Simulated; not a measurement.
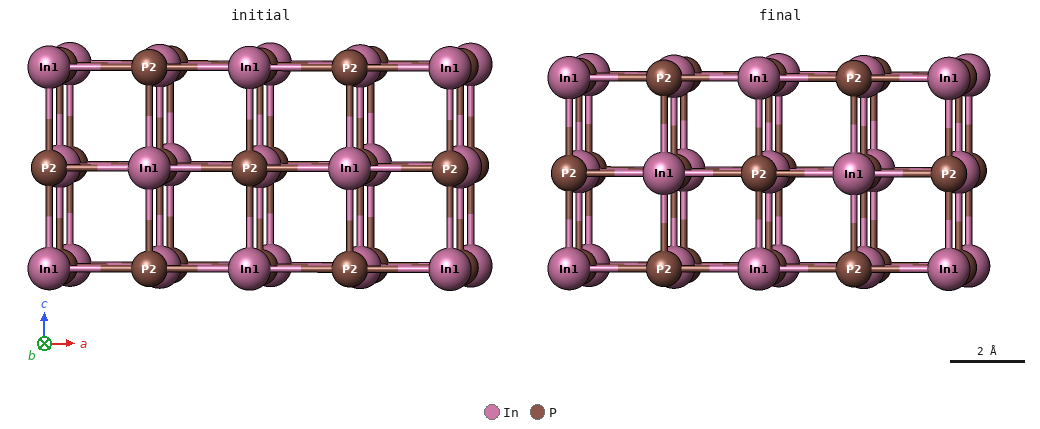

The structure of a crystal of InP (set up in Fm-3m) before (left) and after (right) a relaxation, at one scale.

A ball-and-stick model of the conventional cell (4 times the calculation's cell), repeated 2 × 1 × 1 with one cell outlined, seen from a free direction. Lengths and directions refer to the drawn axes.

Case: relaxed at 20 GPa.

The calculation used an electronic-structure code, DFT PBEsol, scalar-relativistic, plane waves, PAW. Set-up: plane-wave cutoff 420 eV; k-point mesh 14 × 14 × 14; occupations fermi dirac; smearing width 0.15 eV; target pressure 20 GPa; no spin polarisation; cell and atoms relaxed; force threshold 0.001 eV/Å; at most 60 steps.

Question: Describe what moved and what it gained.

Answer: No atom moves by more than 0.005 Å relative to the cell. The drawn cell changes as follows: a = b = c 5.462 → 5.174 Å (−5.3 %); the volume changes by −15.0 %. Among the contacts that change: In1–P2 2.731 → 2.587 Å. The space group stays Fm-3m (No. 225). The energy rises by 163 meV per atom in 4 accepted moves (6 points after the start). With the target pressure of 20 GPa, the enthalpy E + pV changes by −218 meV per atom. All forces vanish by symmetry, so only the cell relaxes. Pressure: 0.00 GPa at the start and 20.00 GPa at the end. The SCF was repeated twice at an unchanged geometry on a basis and grid sized afresh for the cell, which shifted the energy by 0.8 meV per atom at most.

Run time: the PBEsol cell relaxation behind this (2 atoms in its input) took 32 s of wall time on one thread of Intel Xeon Platinum 8259CL (Skylake/Cascade Lake), with a peak memory of 0.42 GiB. Launch command: `dft run input.yaml --threads 1 --pin off --max-ram 3072MiB --backend cpu --events-out ev --progress --plain --runs-dir out`. The host was shared, and the program was a development build.
